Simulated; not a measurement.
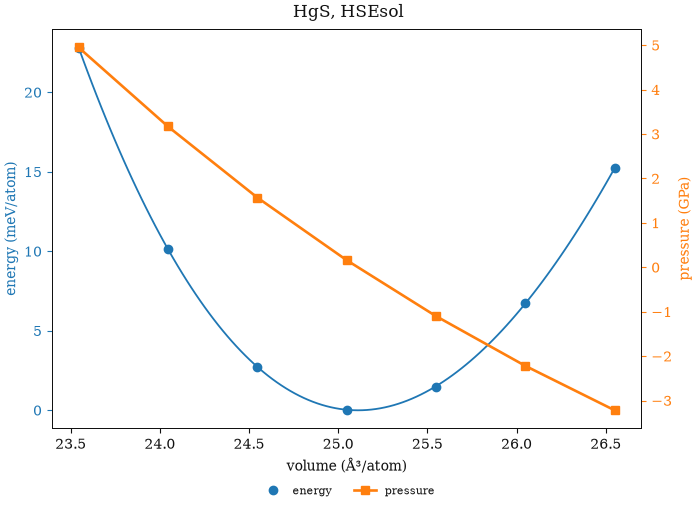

Method: plane-wave DFT, no spin polarisation; energies at scaled volumes of the given cell, shape and fractions fixed, counted from the fit's minimum, third-order Birch-Murnaghan fit. Level: HSEsol.

- k mesh: 4×4×4
- occupations: Fermi–Dirac
- smearing width: 0.05 eV
- potentials: built-in PAW
- wave cutoff: 420 eV
- density cutoff: 1680 eV

Cell as given: a = 4.138 Å, b = 4.138 Å, c = 4.138 Å, α = 60.00°, β = 60.00°, γ = 60.00°; 2 atoms.

Energy and pressure against volume for HgS, space group F-43m (No. 216).

A third-order Birch–Murnaghan fit gives V0 = 25.11 Å³/atom, B0 = 66 GPa and B′ = 4.8. The energy is 22.80 meV/atom at volume 23.54 Å³/atom and 15.23 meV/atom at 26.55 Å³/atom; the lowest computed point is at volume 25.05 Å³/atom (0.04 meV/atom). The pressure falls from 4.95 GPa at volume 23.54 Å³/atom to −3.22 GPa at 26.55 Å³/atom, and changes sign near 25.11 Å³/atom.

Limits of the calculation: coarse k mesh; spin-orbit coupling left out, heavy elements.

Timing: the HSEsol equation of state behind this (2 atoms in its input) needed 56 s (wall time) on 2 threads of Arm Neoverse V2. The host was shared, so the time is rough. The program was a development build.
